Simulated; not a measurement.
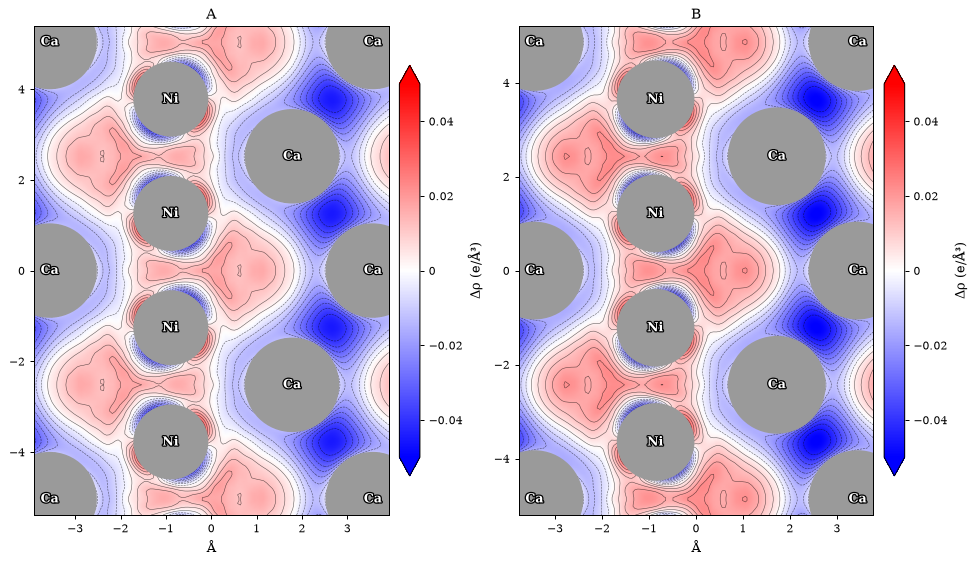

CaNi2: deformation density on the (110) plane of the conventional cell at two volumes, with the same fractional coordinates and one colour scale. Grey discs cover the cores. Panel B has 90 % of the volume of panel A.

Space group Fd-3m; spin-polarised. The cell comes from a database of computed structures, not from a measurement.

All numbers below come from DFT PBE, scalar-relativistic, plane waves, PAW.

### What changes between the database cell and the scaled one?

From A to B, Ni–Ni goes from 2.52 to 2.43 Å, and Δρ at its midpoint from +0.015 to +0.02 e/Å³.
- From A to B, Ca–Ni goes from 2.95 to 2.85 Å, and Δρ at its midpoint stays at −0.009 e/Å³.
- The pressure is 3 GPa in A and 17 GPa in B.
- The rearranged charge is 0.11 e an atom in A and 0.11 e in B.
- The net moment is 0.30 μB a cell in A and 0.00 μB in B.

Run times: 57 s (base cell) and 2.7 min (scaled cell), on 2 threads of Arm Neoverse N1, on a shared host.
